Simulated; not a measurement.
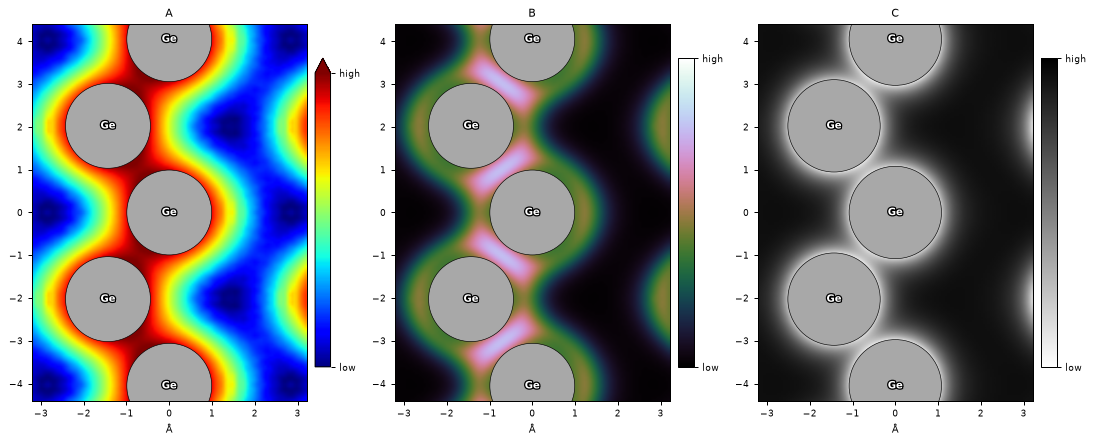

Ge: 3 fields on the (110) plane of the conventional cell, with unlabelled colour scales. Grey discs cover the atomic cores.

Space group Fd-3m; a cell that goes back to a database of computed crystals (as listed there, or changed since), not necessarily the ambient phase.

Level of theory: DFT PBE, scalar-relativistic, plane waves, PAW.

Q: Which field does each panel show? The fields are: electron localisation function, electrostatic potential energy of an electron and valence pseudo-density.

A: Panel A: valence pseudo-density. Panel B: electron localisation function. Panel C: electrostatic potential energy of an electron (low next to the atoms, rising into the space between them). From the grid: Ge–Ge (2.48 Å): ρ at the midpoint is about 0.48 e/Å³; the ELF peaks at about 0.75 between the atoms.

Cost: the run behind this (2 atoms in its input) took 9.8 s of wall time on one thread of Intel Xeon Platinum 8259CL (Skylake/Cascade Lake), with a peak memory of 0.43 GiB. The host was shared, so the time is rough. The program was a development build.
